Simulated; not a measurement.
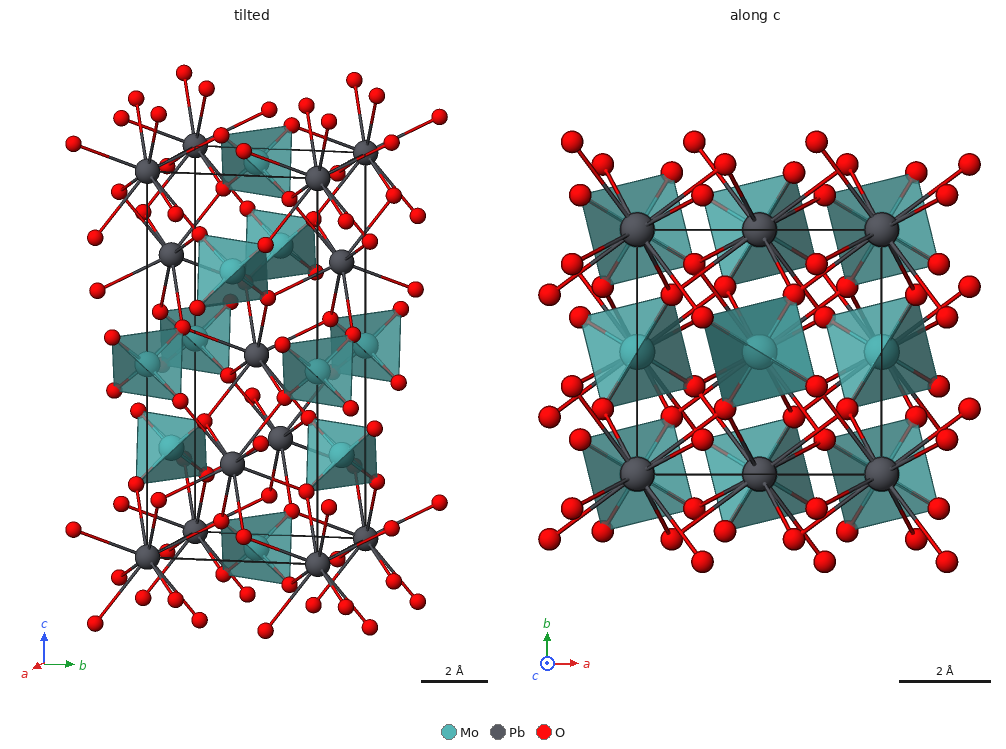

Polyhedral representation of a periodic structure, projected slightly off an axis and along the c axis. Lines trace the edges of the conventional unit cell. Some neighbours outside the box are added.

MoPbO$_{4}$, space group I4_1/a (No. 88), a = 5.43 Å, b = 5.43 Å, c = 11.97 Å, α = 90.00°, β = 90.00°, γ = 90.00°.

Electronic-structure method: DFT, PBE0, plane waves, PAW. Parameters: a kinetic-energy cutoff of 420 eV, k-points about 0.41 Å⁻¹ apart, no spin polarisation.

> Classify it as metallic or gapped, with the value.

An insulator at this level, with a gap of 4.33 eV, indirect; the smallest direct gap is 4.48 eV.

> Under what pressure is the structure?

The computed pressure is -0.5 GPa (stretched: it would shrink).

The structure was taken from a structure as deposited in the Crystallography Open Database. Earlier steps of the study may have refined or changed the cell and positions. It went into a calculation with the program.

Timing: the PBE0 single point behind this (12 atoms in its input) took 2.6 min (wall time) on 4 threads of Intel Xeon 6975P-C (Granite Rapids), with a peak memory of 4.2 GiB. The host was shared, and the program was a development build.
